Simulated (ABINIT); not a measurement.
YbSi₂: phonon calculation (part 4 of 4)

YbSi₂ (P6/mmm, 3 atoms in the cell); Kohn-Sham DFT of a periodic cell, LDA, DFT+U, JTH PAW LDA v2.0, spin-polarised (ABINIT 10.8.3); cutoff 544.23 eV, 2×2×2 k-mesh, fermi-dirac of 0.05 eV, collinear spins. The structure derives from an entry of the Crystallography Open Database. Some settings of this run were made unusual or wrong on purpose.

Geometry of the input (Å; fractional positions):
```
3.7710  0.0000  0.0000
-1.8855  3.2658  0.0000
0.0000  0.0000  4.0980
Yb 0.0000  0.0000  0.0000
Si 0.6667  0.3333  0.5000
Si 0.3333  0.6667  0.5000
```

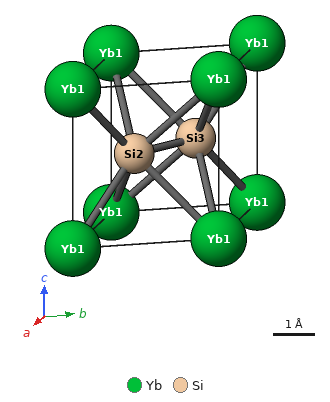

*The structure as given in the input (ball-and-stick view of the cell of the calculation, seen slightly off an axis; atoms are numbered from 1 in the order of the input). An atom can appear more than once, as a periodic image.*

Output, continued:
```
  Dynamical matrix, in cartesian coordinates,
   if specified in the inputs, asr has been imposed
     j1       j2             matrix element
  dir pert dir pert     real part    imaginary part

   1    1   1    1         0.0498315594         0.0000000000
   1    1   1    2        -0.0249157797        -0.0000000000
   1    1   1    3        -0.0249157797        -0.0000000000

   2    1   2    1         0.0498315595         0.0000000000
   2    1   2    2        -0.0249157797        -0.0000000000
   2    1   2    3        -0.0249157797        -0.0000000000

   3    1   3    1         0.0780060787        -0.0000000000
   3    1   3    2        -0.0390030394        -0.0000000000
   3    1   3    3        -0.0390030394         0.0000000000

   1    2   1    1        -0.0249161470         0.0000000000
   1    2   1    2         0.0971921346        -0.0000000000
   1    2   1    3        -0.0722759875         0.0000000000

   2    2   2    1        -0.0249161471         0.0000000000
   2    2   2    2         0.0971921346        -0.0000000000
   2    2   2    3        -0.0722759876         0.0000000000

   3    2   3    1        -0.0390036942         0.0000000000
   3    2   3    2         0.0305255152        -0.0000000000
   3    2   3    3         0.0084781789         0.0000000000

   1    3   1    1        -0.0249161470         0.0000000000
   1    3   1    2        -0.0722759875        -0.0000000000
   1    3   1    3         0.0971921346        -0.0000000000

   2    3   2    1        -0.0249161471         0.0000000000
   2    3   2    2        -0.0722759876        -0.0000000000
   2    3   2    3         0.0971921346        -0.0000000000

   3    3   3    1        -0.0390036942        -0.0000000000
   3    3   3    2         0.0084781789        -0.0000000000
   3    3   3    3         0.0305255152         0.0000000000

  Phonon wavevector (reduced coordinates) :  0.00000  0.00000  0.00000
 Phonon energies in Hartree :
   0.000000E+00  0.000000E+00  0.000000E+00  6.562313E-04  8.029029E-04
   8.029029E-04  1.004559E-03  1.819378E-03  1.819378E-03
 Phonon frequencies in cm-1    :
   0.000000E+00  0.000000E+00  0.000000E+00  1.440261E+02  1.762168E+02
   1.762168E+02  2.204752E+02  3.993073E+02  3.993073E+02

== END DATASET(S) ==============================================================
================================================================================

 -outvars: echo values of variables after computation  --------
            acell      7.1261572208E+00  7.1261572208E+00  7.7440976640E+00 Bohr
           etotal1    -2.5643110015E+02
           etotal2     1.8305511535E+00
            fcart1    -0.0000000000E+00 -0.0000000000E+00 -0.0000000000E+00
                       7.5570749837E-29 -4.3630792760E-29 -0.0000000000E+00
                      -7.5570749837E-29  4.3630792760E-29 -0.0000000000E+00
            fcart2     0.0000000000E+00  0.0000000000E+00  0.0000000000E+00
                       0.0000000000E+00  0.0000000000E+00  0.0000000000E+00
                       0.0000000000E+00  0.0000000000E+00  0.0000000000E+00
            rprim      1.0000000000E+00  0.0000000000E+00  0.0000000000E+00
                      -5.0000000000E-01  8.6602540380E-01  0.0000000000E+00
                       0.0000000000E+00  0.0000000000E+00  1.0000000000E+00
           strten1    -5.9845402282E-04 -5.9845402380E-04  2.8242185754E-04
                       0.0000000000E+00  0.0000000000E+00  0.0000000000E+00
           strten2     0.0000000000E+00  0.0000000000E+00  0.0000000000E+00
                       0.0000000000E+00  0.0000000000E+00  0.0000000000E+00
           xangst      0.0000000000E+00  0.0000000000E+00  0.0000000000E+00
                       1.8855000000E+00  1.0885939326E+00  2.0490000000E+00
                       8.6890409103E-17  2.1771878652E+00  2.0490000000E+00
             xred      0.0000000000E+00  0.0000000000E+00  0.0000000000E+00
                       6.6666666667E-01  3.3333333333E-01  5.0000000000E-01
                       3.3333333333E-01  6.6666666667E-01  5.0000000000E-01
 Calculation completed.
```

Outcome:

| quantity | value |
| --- | --- |
| outcome | converged |
| space group (tolerance 0.01 Å) | P6/mmm (191) |
| electrons treated | 32 |
| free energy | −6977.8457 eV |
| Fermi energy | 6.881 eV |
| gap on the k-point mesh | none (metallic) |
| net moment of the cell | 0.00 μB |
| pressure | 8.97 GPa |
| largest force (length of the vector) | under 0.001 eV/Å |
| wall time | 3.1 min |
| peak memory | 0.23 GiB |

What went wrong:

Some settings of this run were drawn to be unusual or wrong (ngkpt set to [2, 2, 2] (from [6, 6, 6]); shiftk set to [0.0, 0.0, 0.0] (from [0.0, 0.0, 0.5])). It converged; results that depend on the unusual settings are not reference values. Points of doubt noted for this run: k mesh coarse for metal response.

Hardware used: one thread of Intel Xeon 6975P-C (Granite Rapids). The host was shared with other jobs.
